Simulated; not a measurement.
# A series of single points on SnO2

System: SnO2 (3 atoms in the cell).
Method: Kohn-Sham DFT of a periodic cell, LDA, built-in PAW, no spin polarisation.

The 6 runs differ only in the geometry, by an even scaling of the cell at fixed fractional positions. The structure derives from a Materials Project entry.

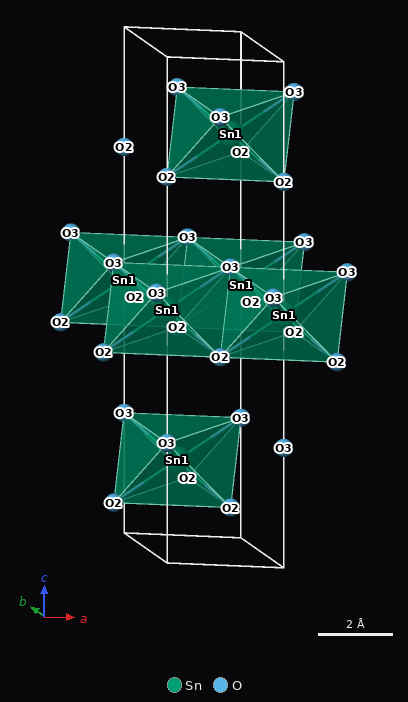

Figure 1. The structure of run 4 (polyhedral view of the cell 3 times as large as that of the calculation, set on its symmetry axes, seen slightly off an axis; polyhedra are completed across the faces of the cell; atoms are numbered from 1 in the order of the input).

**Input of run 4**
```yaml
crystal:
  lattice:
    - [1.6170930752, 0.9336291223, 4.800592584]
    - [-1.6170930752, 0.9336291223, 4.800592584]
    - [0.0, -1.8672582446, 4.800592584]
  atoms:
    - { symbol: Sn, position: [0.5, 0.5, 0.5] }
    - { symbol: O, position: [0.76283, 0.76283, 0.76283] }
    - { symbol: O, position: [0.23717, 0.23717, 0.23717] }
hamiltonian:
  xc: lda
  pseudopotentials: { kind: paw }
kpoints:
  mp_grid: { grid: [10, 10, 10] }
scf:
  occupations: { method: fermi_dirac, width: 0.05 }
output:
  forces: true
  stress: true
  eigenvalues: true
```

Command:
```bash
dft run input.yaml --threads 2 --pin off --max-ram 5632MiB --backend cpu --events-out ev --progress --plain --runs-dir out
```

Lattice vectors (Å) and fractional positions of run 4:
```
   1.617093    0.933629    4.800593
  -1.617093    0.933629    4.800593
   0.000000   -1.867258    4.800593
Sn  0.500000  0.500000  0.500000
O   0.762830  0.762830  0.762830
O   0.237170  0.237170  0.237170
```

Run 5 differs from it as follows:
```diff
-    - [1.6170930752, 0.9336291223, 4.800592584]
-    - [-1.6170930752, 0.9336291223, 4.800592584]
-    - [0.0, -1.8672582446, 4.800592584]
+    - [1.627802613, 0.9398122768, 4.8323855144]
+    - [-1.627802613, 0.9398122768, 4.8323855144]
+    - [0.0, -1.8796245536, 4.8323855144]
```

**Results, with one run withheld**

| run | volume per atom (Å³) | free energy per atom, from the lowest run given (meV) | pressure (GPa) | gap on the mesh (eV) |
| --- | --- | --- | --- | --- |
| 1 | 13.626 | 0.00 | −0.17 | 2.18 |
| 2 | 13.916 | 3.41 | −3.54 | 2.04 |
| 3 | 14.206 | 12.53 | −6.51 | 1.90 |
| 4 | 14.496 | 26.75 | −9.14 | 1.77 |
| 5 | 14.785 | ? | ? | ? |
| 6 | 15.365 | 94.15 | −15.32 | 1.43 |

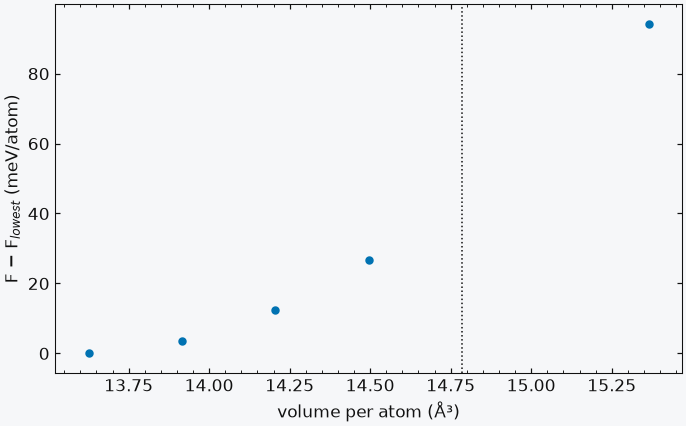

Figure 2. Free energy per atom of the runs given; the dotted line marks run 5.

Fit the runs given and predict run 5.

A cubic polynomial in V^(−2/3) (the Birch–Murnaghan form), fitted to the 5 runs given, misses them by at most 0.01 meV per atom. With x = V^(−2/3) − 0.16972 Å⁻², it reads F = 16.716 − 5849.5 x + 5.0501e+05 x² + 1.1531e+06 x³ (meV per atom). At run 5 it gives 45.37 meV per atom, and the run itself gives 45.40. The slope of the fit gives a pressure −dF/dV of −11.46 GPa there, and the run prints −11.46 GPa. The fit has no minimum inside this range. The gap on the mesh goes, without turning, from 2.18 eV in run 1 to 1.43 eV in run 6; run 5 has 1.65 eV. These are gaps of this functional on this mesh, which can miss the band edges; they aren't the measured gap.

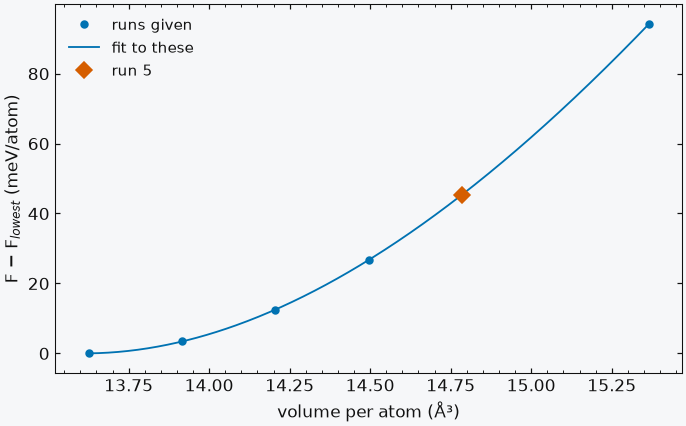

Figure 3. The fit and the withheld run.

**Output, shortened to warnings, some set-up lines, iterations and results (run 5)**
```
Basis set: ecut = 420 eV, 875 PW (Γ), FFT grids on a1−a3, a2−a3, a3
Symmetry: 12 space group operations
k-points: 116 of 1000
Initial density: superposition of atomic densities (neutral atoms: chi_scale 0, normalization atom), corrected by the library's trained network
[...]
SCF iter   1: F=—  HF=-6989.453039 eV  |F-HF|=—  |Δ(HF+E_count)|=         —  Δρ=1.70e-2  dr2=1.16e-1  ethr=1.77e-3  ⟨swp⟩=6.0  Hψ=10451  notcnv=0
SCF iter   2: F=—  HF=-6989.430096 eV  |F-HF|=—  |Δ(HF+E_count)|=   2.29e-2  Δρ=1.07e-2  dr2=3.48e-2  ethr=4.45e-4  ⟨swp⟩=2.0  Hψ=4146  notcnv=0
SCF iter   3: F=—  HF=-6989.419775 eV  |F-HF|=—  |Δ(HF+E_count)|=   1.03e-2  Δρ=1.98e-3  dr2=9.51e-4  ethr=1.34e-4  ⟨swp⟩=2.0  Hψ=3144  notcnv=0
SCF iter   4: F=—  HF=-6989.419436 eV  |F-HF|=—  |Δ(HF+E_count)|=   3.39e-4  Δρ=4.43e-4  dr2=3.64e-5  ethr=3.66e-6  ⟨swp⟩=2.3  Hψ=3484  notcnv=0
SCF iter   5: F=—  HF=-6989.419422 eV  |F-HF|=—  |Δ(HF+E_count)|=   1.45e-5  Δρ=3.36e-5  dr2=3.00e-7  ethr=1.40e-7  ⟨swp⟩=2.7  Hψ=2915  notcnv=0
SCF iter   6: F=-6989.419422 eV  HF=-6989.419422 eV  |F-HF|=5.63e-9  |Δ(HF+E_count)|=   3.22e-8  Δρ=1.13e-5  dr2=2.08e-8  ethr=3.85e-10  ⟨swp⟩=6.0  Hψ=9431  notcnv=0
SCF 1 converged in 6 iterations: F = -6989.419422 eV  dr2 = 2.08e-8
SCF converged after 6 iterations
Free energy (F): -6989.419422 eV
Harris-Foulkes:  -6989.419422 eV  (|F-HF|=5.63e-9)
Internal energy: -6989.419422 eV  (E = F + TS)
E sigma→0 (E₀):  -6989.419422 eV
Fermi energy:    6.409957 eV
--- Per-component energies (eV) ---
  E_band       = -147.094563
  E_kinetic    = 534.184482
  E_local      = -1999.444143  (includes V_loc(G=0)·N_el)
  E_nonlocal   = 74.180591
  E_hartree    = 983.675778
  E_xc         = -519.915047
  E_vxc        = -280.663308  (∫ρ·V_xc dr)
  E_paw        = -4297.914319  (= ΣΔE_a)
  E_vpaw       = -442.710558  (= ΣTr[D̂ρ^β])
  E_aug_tail   = 0.004865  (compensation charges beyond the density's cutoff)
  E_ewald      = -1764.810370
  E_core_change = 0.618741  (= ΣΔE_core)
  E_smearing   = -0.000000  (= −TS)
  E_closure    = 0.000000  (closes the sum)
  Σ components = -6989.419422   (vs F -6989.419422, Δ=0.00e0)
--- Forces (eV/Å), atoms counted from 1 ---
  atom   1  Sn     0.00000000     0.00000000     0.00000000
  atom   2  O      0.00000000     0.00000000     0.86095451
  atom   3  O      0.00000000    -0.00000000    -0.86095451
  max |Σ_I F_I| component: 2.22e-16 eV/Å
--- Stress (GPa, compression-positive) ---
      -12.852730       0.000000       0.000000
        0.000000     -12.852730       0.000000
        0.000000       0.000000      -8.677368
  P = ⅓ Tr σ = -11.4609 GPa (-114.609 kbar)
```

Run times: 6 timed runs behind this (LDA single point; inputs of 3 atoms) needed 1.7 to 2 s of wall time each (median 1.9 s), on 2 threads of Arm Neoverse V2. The hosts were shared, and the program was a development build.
